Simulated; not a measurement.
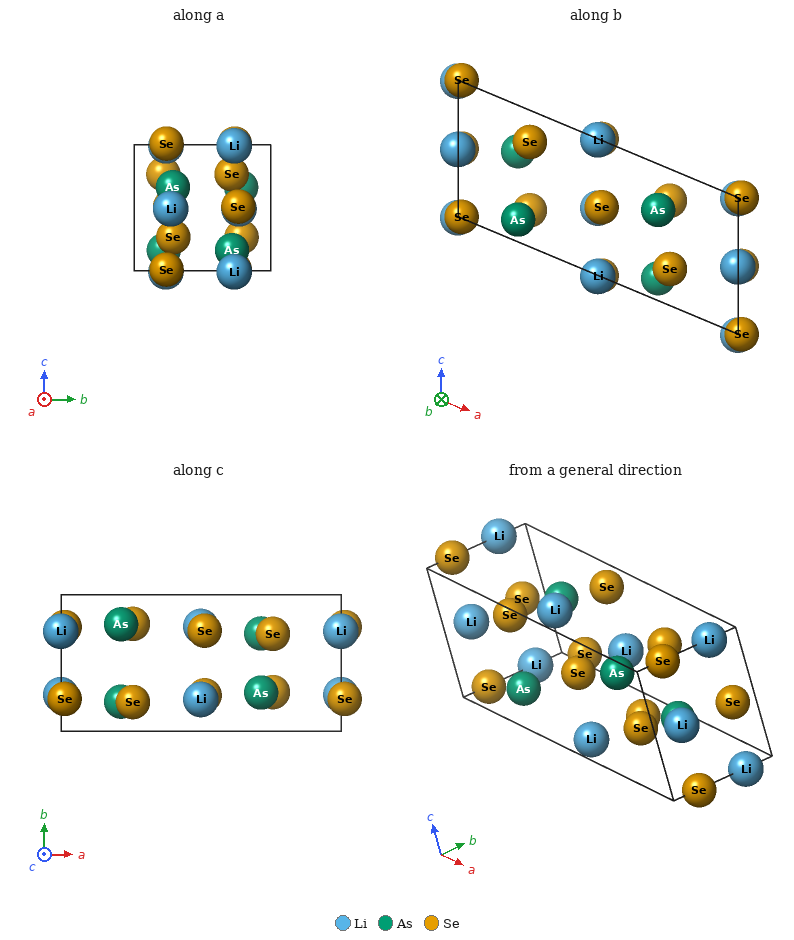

The image is a spheres-only drawing of a crystal, viewed along the a axis, along the b axis, along the c axis and from a general direction. The lines enclose the conventional unit cell; boundary atoms appear with their images.

Work out the formula from the picture.

Answer. LiAsSe$_{2}$. The cell holds 4 Li, 4 As, 8 Se, counting shared atoms by their share.

Identify the Bravais lattice.

Answer. Base-centred monoclinic.

Name the space group.

Answer. Cc (No. 9), with Li on 4a, As on 4a, Se on 4a and Se on 4a.

Its origin is a measured structure from the Crystallography Open Database. Earlier steps of the study may have refined or changed the cell and positions. It was run through an electronic-structure code as a DFT input.

The PBE band structure behind this (8 atoms in its input) took 42 s of wall time on 2 threads (processor not recorded). The program was a development build.
